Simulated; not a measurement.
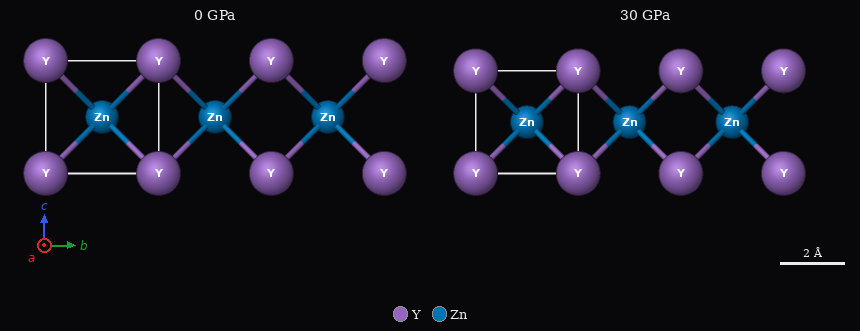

Crystalline YZn (set up in Pm-3m), relaxed (cell and atoms) at several target pressures. The picture shows the first and the last member. A ball-and-stick model of the cell of the calculation, repeated 1 × 3 × 1 with one cell outlined, seen along the a axis.

Computed with an electronic-structure code: PBE, built-in PAW. (plane-wave cutoff 420 eV; k-point mesh 8 × 8 × 8; occupations fermi-dirac; smearing width 0.05 eV; no spin polarisation; cell and atoms relaxed; force threshold 0.01 eV/Å)

```
pressure (GPa)  volume (Å³/atom)  a (Å)
             0            22.947  3.580
             2            22.246  3.543
             5                 ?      ?
            10            20.179  3.430
            20            18.447  3.329
            30            17.231  3.254
```

One row is withheld. What does the calculation give there?

Murnaghan's form V = V₀(1 + B′P/B₀)^(−1/B′), with V₀ = 22.947 Å³ from the row at zero pressure, fits the other rows with B₀ = 61.9 GPa and B′ = 3.40 (largest miss 0.008 Å³). At 5 GPa it gives 22.947 × (1 + 3.40 × 5/61.9)^(−1/3.40) = 21.366 Å³ per atom. The calculation gives 21.360 Å³/atom (a = 3.496 Å). The estimate is 0.006 Å³/atom too high. From the first member to the last: Y–Y 3.580 → 3.254 Å, Y–Zn 3.101 → 2.818 Å.

The whole series:

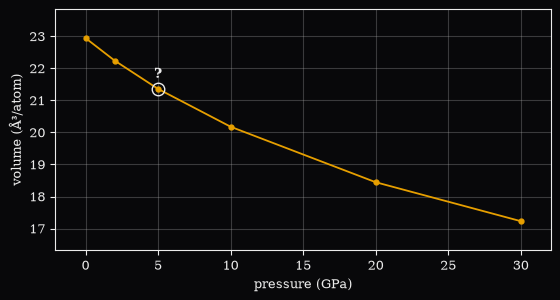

Timing: 6 timed runs behind this (PBE cell relaxation; inputs of 2 atoms) needed 3.3 to 4.6 s of wall time each (median 3.7 s), on 2 threads of Arm Neoverse V1 or Arm Neoverse V2. Launch command: `dft run input.yaml --threads 2 --pin off --max-ram 5632MiB --backend cpu --events-out ev --progress --plain --runs-dir out`. The hosts were shared with other jobs. The program was a development build.
